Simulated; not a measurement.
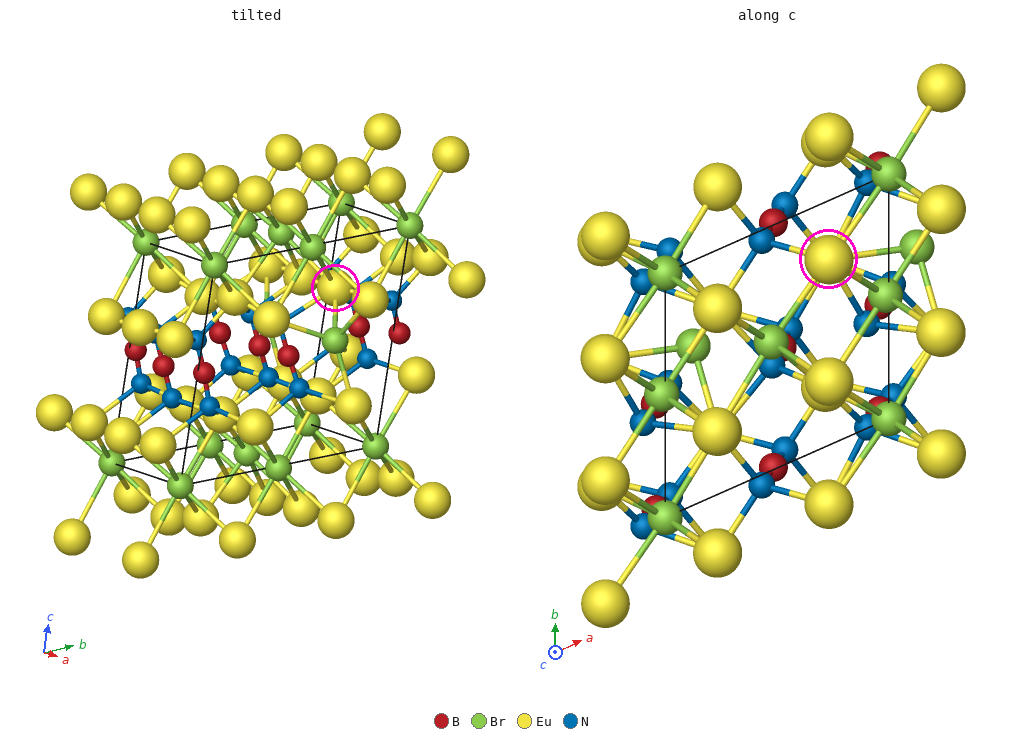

A ball-and-stick picture of a crystal structure, seen slightly off an axis and along the c axis. One simulation cell is framed, with atoms on its boundary repeated. Outside the box, the atoms bonded to those within are drawn.

Contacts drawn as bonds: B–N up to 1.80 Å, Br–Eu up to 3.97 Å, Eu–N up to 3.07 Å (cut-off distances).

The composition is Eu$_{2}$BBrN$_{2}$.

**To which atoms is each N bonded?**

Three Eu and one B in a distorted tetrahedral arrangement.

**How many neighbours does B have, and of what kind?**

Two N in a linear arrangement.

**How far does the bonding extend?**

The bonds build a three-dimensional framework.

Its origin is a structure listed in the Materials Project, repeated into a supercell with a point defect put in. The atoms were relaxed in a fixed cell with DFT PBE, scalar-relativistic, plane waves, PAW.

Cost: the PBE relaxation behind this (24 atoms in its input) took 8 min (wall time) on 8 threads of Intel Xeon 6975P-C (Granite Rapids), with a peak memory of 4.3 GiB. The host was shared, so the time is rough. The program was a development build.
